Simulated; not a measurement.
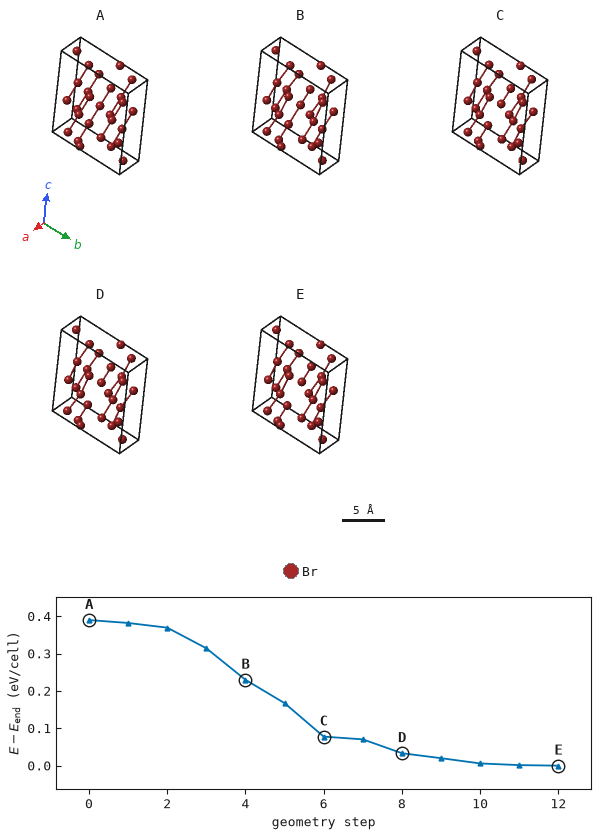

Frames of a relaxation of a defect cell of composition Br (started half-way along a vacancy jump, in the symmetry of that start), marked on the history of the run. Style: ball-and-stick. Shown: the cell of the calculation (origin shifted), slightly off an axis.

Level of theory: DFT PBE+D3(BJ), scalar-relativistic, plane waves, PAW. Set-up: plane-wave cutoff 420 eV; k-point mesh 4 × 4 × 4; occupations gaussian; smearing width 0.1 eV; no spin polarisation; atoms relaxed in a fixed cell; force threshold 0.02 eV/Å; at most 60 steps.

> What happens along the run?

The largest moves, 0.44 Å, are those of Br atoms. The cell doesn't change. Among the contacts that change: Br–Br 2.610 → 3.498 Å, Br–Br 2.610 → 2.290 Å, Br–Br 2.610 → 2.708 Å, Br–Br 2.610 → 2.573 Å. Bonds break: Br–Br (2.61 → 3.50 Å). Bond angles that change, for instance: Br–Br–Br 180.0° → 167.4°, Br–Br–Br 180.0° → 170.3°, Br–Br–Br 180.0° → 174.3°. Over 12 geometry steps the energy falls by 0.390 eV per cell of the calculation. The largest force component goes from 0.13 to 0.011 eV/Å. From step 0 to 4: Br atoms move most (0.43 Å), energy −0.160 eV per cell of the calculation. From step 4 to 6: Br atoms move most (0.16 Å), energy −0.152 eV per cell of the calculation. From step 6 to 8: Br atoms move most (0.13 Å), energy −44.5 meV per cell of the calculation. From step 8 to 12: Br atoms move most (0.12 Å), energy −33.3 meV per cell of the calculation.

Limits of the set-up: the cell has an odd number of electrons but was run without spin polarisation.

The PBE+D3(BJ) relaxation behind this (23 atoms in its input) needed 8.9 min on 4 threads of Arm Neoverse V1, with a peak memory of 2.5 GiB. Launch command: `dft run input.yaml --threads 4 --pin off --max-ram 9216MiB --backend cpu --events-out ev --progress --plain --runs-dir out`. The host was shared, and the program was a development build.
